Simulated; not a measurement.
# TlClO3 (P1): convergence with wavefunction cutoff

Aim: find how far wavefunction cutoff must go before the results for TlClO3 settle, at LDA. This setting moves, with any that are tied to it; all else stays.

Program: an electronic-structure code. These are calculated values, not measurements. Logs are shortened: lines on timing, memory, paths and dates and some standing lists are left out, and cuts for length are marked.

## 1. The cell of the first run

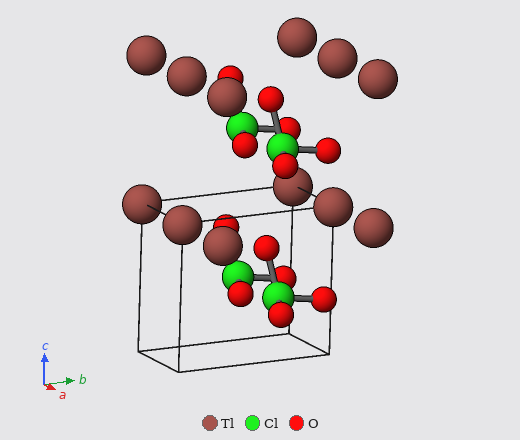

The structure, seen slightly off an axis (thallium brown, chlorine green, oxygen red).

The cell comes from a database or a generator and needn't be the stable form of this composition.

The cell isn't the ideal one: atoms moved at random, drawn with an rms of 0.05 Å.

## 2. With wavefunction cutoff 400 eV

The input, input.yaml:

```yaml
crystal:
  lattice:
    - [3.0581877643, 1.765645529, 2.908599315]
    - [-3.0581877643, 1.765645529, 2.908599315]
    - [0.0, -3.5312910579, 2.908599315]
  atoms:
    - { symbol: Tl, position: [1.000142, 0.997954, 0.989734] }
    - { symbol: Cl, position: [0.500578, 0.513972, 0.510442] }
    - { symbol: O, position: [0.438209, 0.833197, 0.450691] }
    - { symbol: O, position: [0.445646, 0.440528, 0.844019] }
    - { symbol: O, position: [0.844718, 0.440518, 0.451762] }
hamiltonian:
  xc: lda
  pseudopotentials: { kind: paw, level: accurate }
kpoints:
  mp_grid: { grid: [4, 4, 4] }
scf:
  occupations: { method: gaussian, width: 0.05 }
output:
  forces: true
  stress: true
  eigenvalues: true
basis:
  ecutwfc: "400 eV"
```

Potentials or basis: built-in PAW earlier set.

Launch:

```sh
> dft run input.yaml --threads 2 --pin off --max-ram 5632MiB --backend cpu --events-out ev --progress --plain --runs-dir out
```

The program printed:

```text
Warning: basis.ecutwfc = 400 eV is below the records' recommended 900 eV, and the density's cutoff is lower with it unless basis.ecutrho_ratio is high enough to keep the records' density cutoff: compare with a run at a higher cutoff
Warning: RAYON_NUM_THREADS=2 ignored (pool sized by the plan → 2); use --threads N
Engine: dft, aarch64-unknown-linux-gnu
Pseudopotentials: kind: paw, level: accurate
Pseudopotential: Tl, paw, valence charge 21, recommended cutoff 550 eV (high), Tl.paw
Pseudopotential: Cl, paw, valence charge 7, recommended cutoff 900 eV (high), Cl.paw
Pseudopotential: O, paw, valence charge 6, recommended cutoff 900 eV (normal), O.paw#accurate
Functional definition: SPW92
  exchange = slater_x
  correlation = pw_c
Crystal: 5 atoms, lattice volume = 94.233 Å³
Basis set: ecut = 400 eV, 1719 PW (Γ)
Bands: 28, of which v1, the nominal top of the filled ones, is band 23 counted from 1 (22 counted from 0)
Symmetry: 1 space group operations
Space group: P1 (ITA 1), of the structure as read, at distance tolerance 4.6e-5 Å
k-points: 36 of 64 (time reversal used)
Non-local potential: Tl, projectors of the file, l = 0: 3, l = 1: 3, l = 2: 3, l = 3: 2
Non-local potential: Cl, projectors of the file, l = 0: 2, l = 1: 2, l = 2: 2, l = 3: 1
Non-local potential: O, projectors of the file, l = 0: 2, l = 1: 2, l = 2: 2, l = 3: 1
PAW form: soft (Blöchl's): semilocal exchange-correlation on the pseudo side does not see the compensation charge
PAW frozen core: Tl, regenerated for the run's functional, and the local potential with it (the file was generated under x = pbe(κ = 0.804, μ = 0.2195149727645171), c = pbe(β = 0.06672455060314922))
PAW frozen core: Cl, regenerated for the run's functional, and the local potential with it (the file was generated under x = pbe(κ = 0.804, μ = 0.2195149727645171), c = pbe(β = 0.06672455060314922))
PAW frozen core: O, regenerated for the run's functional, and the local potential with it (the file was generated under x = pbe(κ = 0.804, μ = 0.2195149727645171), c = pbe(β = 0.06672455060314922))
PAW one-centre angular grid: Tl, 590 points (default); XC on 64 Gauss nodes
PAW one-centre angular grid: Cl, 194 points (default); XC on 64 Gauss nodes
PAW one-centre angular grid: O, 194 points (default); XC on 64 Gauss nodes
Initial density: superposition of atomic densities (chi_scale 0.1, normalization cell, long waves kept (reshape's long-wave potential 0.05 eV rms))
Initial wavefunctions: pseudopotential atomic-orbital guess
Functional: x = slater, c = lda
SCF iter   1: F=—  HF=-16952.346821 eV  |F-HF|=—  |Δ(HF+E_count)|=         —  Δρ=1.68e-1  dr2=4.57e1  ethr=3.10e-3  ⟨swp⟩=6.0  Hψ=4610  notcnv=0
preconditioner: auto → Resta (q_TF=auto, 2.421 Å⁻¹)  ε∞=3.7  [insulator: Δε(μ)=0.232 eV  Ē_g=14.299 eV  σ=0.050 eV  W_gap=1.00  n_scr=20 (ndim 8)  ℏωp=23.6 eV  f_vac=0.067  D(μ)=0.01/eV (n_scr^D=0)  ε∞_Penn≈3.7]
SCF iter   2: F=—  HF=-16940.477483 eV  |F-HF|=—  |Δ(HF+E_count)|=    1.19e1  Δρ=6.29e-2  dr2=3.70e0  ethr=3.10e-3  ⟨swp⟩=4.0  Hψ=2561  notcnv=0  defer=33
SCF iter   3: F=—  HF=-16939.377488 eV  |F-HF|=—  |Δ(HF+E_count)|=    1.10e0  Δρ=3.25e-2  dr2=6.59e-1  ethr=3.10e-3  ⟨swp⟩=3.9  Hψ=2183  notcnv=0  defer=35
SCF iter   4: F=—  HF=-16939.196850 eV  |F-HF|=—  |Δ(HF+E_count)|=   1.81e-1  Δρ=1.38e-2  dr2=1.49e-1  ethr=1.43e-3  ⟨swp⟩=3.7  Hψ=1949  notcnv=0  defer=36
SCF iter   5: F=—  HF=-16939.150622 eV  |F-HF|=—  |Δ(HF+E_count)|=   4.62e-2  Δρ=6.98e-3  dr2=3.98e-2  ethr=3.24e-4  ⟨swp⟩=5.6  Hψ=2364  notcnv=0
automatic band count: iteration 5 solves 27 bands in place of 28: the levels show a gap, and the empty bands left out lie too high to hold charge; the band table lists the bands solved (type scf.n_extra_bands for more)
SCF iter   6: F=—  HF=-16939.143390 eV  |F-HF|=—  |Δ(HF+E_count)|=   7.23e-3  Δρ=2.64e-3  dr2=5.64e-3  ethr=8.64e-5  ⟨swp⟩=2.3  Hψ=1780  notcnv=0
SCF iter   7: F=—  HF=-16939.142792 eV  |F-HF|=—  |Δ(HF+E_count)|=   5.98e-4  Δρ=7.60e-4  dr2=7.17e-4  ethr=1.23e-5  ⟨swp⟩=2.0  Hψ=1454  notcnv=0
SCF iter   8: F=—  HF=-16939.142803 eV  |F-HF|=—  |Δ(HF+E_count)|=   1.12e-5  Δρ=6.10e-4  dr2=3.46e-4  ethr=1.56e-6  ⟨swp⟩=2.1  Hψ=1411  notcnv=0
SCF iter   9: F=—  HF=-16939.142735 eV  |F-HF|=—  |Δ(HF+E_count)|=   6.81e-5  Δρ=1.24e-4  dr2=1.89e-5  ethr=7.53e-7  ⟨swp⟩=2.0  Hψ=1504  notcnv=0
SCF iter  10: F=—  HF=-16939.142739 eV  |F-HF|=—  |Δ(HF+E_count)|=   4.81e-6  Δρ=2.58e-5  dr2=7.30e-7  ethr=4.11e-8  ⟨swp⟩=2.0  Hψ=1436  notcnv=0
SCF iter  11: F=-16939.142740 eV  HF=-16939.142740 eV  |F-HF|=8.47e-9  |Δ(HF+E_count)|=   2.11e-7  Δρ=5.80e-6  dr2=3.69e-8  ethr=2.17e-10  ⟨swp⟩=8.8  Hψ=5124  notcnv=0
SCF 1 converged in 11 iterations: F = -16939.142740 eV  dr2 = 3.69e-8
SCF converged after 11 iterations
Free energy (F): -16939.142740 eV
Harris-Foulkes:  -16939.142740 eV  (|F-HF|=8.47e-9)
Internal energy: -16939.142740 eV  (E = F + TS)
E sigma→0 (E₀):  -16939.142740 eV
Fermi energy:    5.435680 eV
--- Per-component energies (eV) ---
  E_band       = -805.552794
  E_kinetic    = 1499.365885
  E_local      = -6777.180134  (includes V_loc(G=0)·N_el)
  E_nonlocal   = 1485.709654
  E_hartree    = 2334.361533
  E_xc         = -1061.006092
  E_vxc        = -749.591274  (∫ρ·V_xc dr)
  E_paw        = -10655.245100  (= ΣΔE_a, less E_core_relax)
  E_vpaw       = -932.580728  (= ΣTr[D̂ρ^β], less what the cores' own moments, if any, meet on the grid)
  E_core_relax = -0.006673  (the energy of the cores' relaxation)
  E_aug_tail   = -0.000571  (compensation charges beyond the density's cutoff)
  E_ewald      = -3766.242180
  E_core_change = 1.100938  (= ΣΔE_core)
  E_smearing   = -0.000000  (= −TS)
  E_closure    = 0.000000  (closes the sum)
  Σ components = -16939.142740   (vs F -16939.142740, Δ=0.00e0)
--- Forces (eV/Å), atoms counted from 1 ---
  atom   1  Tl    -0.12336641     0.02385030     0.10044500
  atom   2  Cl     3.09084274    -0.81797249     0.67016852
  atom   3  O     -1.23210162     0.68203588     0.59623610
  atom   4  O     -0.27067412     0.67213832    -0.48152294
  atom   5  O     -1.46443774    -0.55969069    -0.88316079
  max |Σ_I F_I| component: 2.17e-3 eV/Å
--- Stress (GPa, compression-positive) ---
       -4.931655      -2.272633      -2.842072
       -2.272633      -5.435158       0.819998
       -2.842073       0.819999      -4.064071
  P = ⅓ Tr σ = -4.8103 GPa (-48.103 kbar)
--- Band table (eV; the first three rows and the last of 36) ---
  k-point 0: bands = ["-120.9022", "-65.8871", "-65.8741", "-65.8634", "-20.9113", "-16.3112", "-15.2401", "-7.6751", "-5.4492", "-5.4283", "-5.3853", "-5.3713", "-5.3633", "-3.7267", "-3.4910", "-3.4034", "0.4573", "0.9550", "1.1328", "1.7621", "2.2950", "2.8341", "3.1981", "8.8719", "9.2720", "9.8120", "10.5277"]
  k-point 1: bands = ["-120.9022", "-65.8871", "-65.8741", "-65.8634", "-20.8983", "-16.3236", "-15.2619", "-7.7196", "-5.4339", "-5.4100", "-5.3935", "-5.3704", "-5.3674", "-3.7647", "-3.4464", "-3.1738", "-0.1594", "0.9318", "1.2290", "2.0278", "2.5316", "2.9538", "3.2014", "8.2724", "9.1863", "9.8223", "9.8516"]
  k-point 2: bands = ["-120.9022", "-65.8871", "-65.8740", "-65.8634", "-20.8860", "-16.3316", "-15.2792", "-7.7519", "-5.4232", "-5.4137", "-5.3849", "-5.3753", "-5.3551", "-3.7151", "-3.4287", "-2.9499", "-0.5316", "0.8568", "1.2424", "2.1828", "2.7956", "3.0640", "3.4355", "7.3966", "8.9649", "9.8259", "10.1150"]
  k-point 35: bands = ["-120.9022", "-65.8870", "-65.8740", "-65.8634", "-20.8366", "-16.3621", "-15.3128", "-8.1334", "-5.3960", "-5.3801", "-5.3622", "-5.3516", "-5.3369", "-3.2692", "-3.0335", "-2.9659", "0.4935", "0.5162", "0.8902", "2.3579", "2.7473", "3.4287", "3.5186", "7.5160", "7.6519", "8.0407", "9.7624"]
```

Wall time 7 s (2 threads of Arm Neoverse V1, shared host); peak memory 0.33 GiB.

What came out:

* Free energy: -16939.1427 eV
* Pressure: -4.8 GPa
* Largest force: 3.267 eV/Å
* Band gap on the k mesh: 3.83 eV, indirect (least direct gap 3.96 eV)

## 3. With wavefunction cutoff 500 eV

Edit input.yaml of step 2 so:

```diff
@@ -23,2 +23,2 @@
 basis:
-  ecutwfc: "400 eV"
+  ecutwfc: "500 eV"
```

Potentials or basis: built-in PAW earlier set.

Launch:

```sh
> dft run input.yaml --threads 2 --pin off --max-ram 5632MiB --backend cpu --events-out ev --progress --plain --runs-dir out
```

Run time: 10 s. Hardware: 2 threads of Arm Neoverse V1, shared host; peak memory 0.36 GiB.

What came out:

- Free energy: -16949.9319 eV
- Pressure: -3.9 GPa
- Largest force: 2.967 eV/Å
- Band gap on the k mesh: 4.08 eV, indirect (least direct gap 4.13 eV)

## 4. With wavefunction cutoff 600 eV

Edit input.yaml of step 3 so:

```diff
@@ -23,2 +23,2 @@
 basis:
-  ecutwfc: "500 eV"
+  ecutwfc: "600 eV"
```

Launch:

```sh
> dft run input.yaml --threads 2 --pin off --max-ram 5632MiB --backend cpu --events-out ev --progress --plain --runs-dir out
```

It took 13 s on 2 threads of Arm Neoverse V1, shared host; peak memory 0.41 GiB.

Results:

```
Free energy            : -16953.4184 eV
Pressure               : -5.0 GPa
Largest force          : 3.072 eV/Å
Band gap on the k mesh : 4.14 eV, indirect (least direct gap 4.19 eV)
```

## 5. With wavefunction cutoff 700 eV

Edit input.yaml of step 4 so:

```diff
@@ -23,2 +23,2 @@
 basis:
-  ecutwfc: "600 eV"
+  ecutwfc: "700 eV"
```

Launch:

```sh
> dft run input.yaml --threads 2 --pin off --max-ram 5632MiB --backend cpu --events-out ev --progress --plain --runs-dir out
```

Wall time 16 s (2 threads of Arm Neoverse V1, shared host); peak memory 0.44 GiB.

Results:

```yaml
Free_energy: -16954.3697 eV
Pressure: -5.0 GPa
Largest_force: 3.111 eV/Å
Band_gap_on_the_k_mesh: 4.14 eV, indirect (least direct gap 4.19 eV)
```

## 6. With wavefunction cutoff 850 eV

Edit input.yaml of step 5 so:

```diff
@@ -23,2 +23,2 @@
 basis:
-  ecutwfc: "700 eV"
+  ecutwfc: "850 eV"
```

Potentials or basis: built-in PAW earlier set.

Launch:

```sh
> dft run input.yaml --threads 2 --pin off --max-ram 5632MiB --backend cpu --events-out ev --progress --plain --runs-dir out
```

It took 19 s on 2 threads of Arm Neoverse V1, shared host; peak memory 0.52 GiB.

The run converged. Its results:

```yaml
Free_energy: -16954.5971 eV
Pressure: -5.0 GPa
Largest_force: 3.112 eV/Å
Band_gap_on_the_k_mesh: 4.15 eV, indirect (least direct gap 4.20 eV)
```

## 7. With wavefunction cutoff 1000 eV

Edit input.yaml of step 6 so:

```diff
@@ -23,2 +23,2 @@
 basis:
-  ecutwfc: "850 eV"
+  ecutwfc: "1000 eV"
```

Launch:

```sh
> dft run input.yaml --threads 2 --pin off --max-ram 5632MiB --backend cpu --events-out ev --progress --plain --runs-dir out
```

It took 22 s on 2 threads of Arm Neoverse V1, shared host; peak memory 0.59 GiB.

It converged, with:

```
Free energy            : -16954.6052 eV
Pressure               : -5.0 GPa
Largest force          : 3.112 eV/Å
Band gap on the k mesh : 4.15 eV, indirect (least direct gap 4.20 eV)
```

## 8. With wavefunction cutoff 1200 eV

Edit input.yaml of step 7 so:

```diff
@@ -23,2 +23,2 @@
 basis:
-  ecutwfc: "1000 eV"
+  ecutwfc: "1200 eV"
```

Launch:

```sh
> dft run input.yaml --threads 2 --pin off --max-ram 5632MiB --backend cpu --events-out ev --progress --plain --runs-dir out
```

Wall time 32 s (2 threads of Arm Neoverse V1, shared host); peak memory 0.7 GiB.

The run converged. Its results:

- Free energy: -16954.6078 eV
- Pressure: -5.0 GPa
- Largest force: 3.112 eV/Å
- Band gap on the k mesh: 4.15 eV, indirect (least direct gap 4.20 eV)

## 9. With wavefunction cutoff 1400 eV

Edit input.yaml of step 8 so:

```diff
@@ -23,2 +23,2 @@
 basis:
-  ecutwfc: "1200 eV"
+  ecutwfc: "1400 eV"
```

Potentials or basis: built-in PAW earlier set.

Launch:

```sh
> dft run input.yaml --threads 2 --pin off --max-ram 5632MiB --backend cpu --events-out ev --progress --plain --runs-dir out
```

It took 39 s on 2 threads of Arm Neoverse V1, shared host; peak memory 0.82 GiB.

Results (log left out):

```
Free energy            : -16954.6096 eV
Pressure               : -5.0 GPa
Largest force          : 3.112 eV/Å
Band gap on the k mesh : 4.15 eV, indirect (least direct gap 4.20 eV)
```

## 10. With wavefunction cutoff 1700 eV

Edit input.yaml of step 9 so:

```diff
@@ -23,2 +23,2 @@
 basis:
-  ecutwfc: "1400 eV"
+  ecutwfc: "1700 eV"
```

Launch:

```sh
> dft run input.yaml --threads 2 --pin off --max-ram 5632MiB --backend cpu --events-out ev --progress --plain --runs-dir out
```

Run time: 50 s. Hardware: 2 threads of Arm Neoverse V1, shared host; peak memory 1 GiB.

It converged, with:

- Free energy: -16954.6121 eV
- Pressure: -5.0 GPa
- Largest force: 3.112 eV/Å
- Band gap on the k mesh: 4.15 eV, indirect (least direct gap 4.20 eV)

## 11. Summary

```
wavefunction cutoff  energy less the tightest run, at zero smearing (meV/atom)  pressure (GPa)  largest force (eV/Å)  gap on the mesh (eV)  SCF cycles  CPU time (s)  peak memory (GiB)
             400 eV                                                    3093.88           -4.81                 3.267                 3.834          11            14               0.33
             500 eV                                                     936.05           -3.88                 2.967                 4.083          11            20               0.36
             600 eV                                                     238.75           -5.04                 3.072                 4.136          11            26               0.41
             700 eV                                                      48.48           -4.96                 3.111                 4.144          11            30               0.44
             850 eV                                                       3.01           -5.03                 3.112                 4.147          11            38               0.52
            1000 eV                                                       1.40           -5.03                 3.112                 4.147          11            44               0.59
            1200 eV                                                       0.86           -5.03                 3.112                 4.147          11            62                0.7
            1400 eV                                                       0.51           -5.03                 3.112                 4.147          11            76               0.82
            1700 eV                                                       0.00           -5.03                 3.112                 4.147          11            97                  1
```

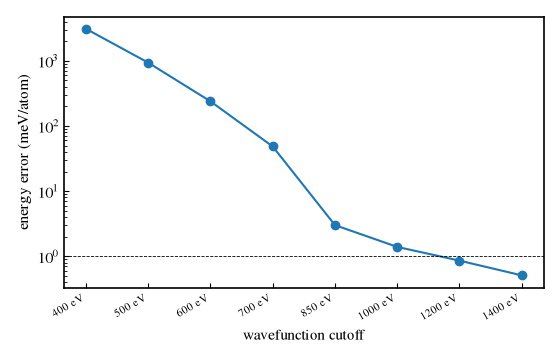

Size of the energy error against the tightest run, which is left out; errors under 0.01 meV/atom are drawn at 0.01, and the dashed line marks 1 meV/atom.

Against the tightest run, the energy stays within 1 meV/atom from 1200 eV on; the pressure stays within 0.1 GPa from 600 eV on; the largest force stays within 0.005 eV/Å from 700 eV on; the gap on the mesh stays within 0.01 eV from 700 eV on. The tightest run that finished is the yardstick and may itself not be fully converged.

Caveats: spin-orbit coupling is left out, which as a rule narrows the gap of such compounds by several tenths of an eV; the PAW data sets come from PBE, with cores solved anew for the run's functional, which leaves a small shift of forces and pressure.
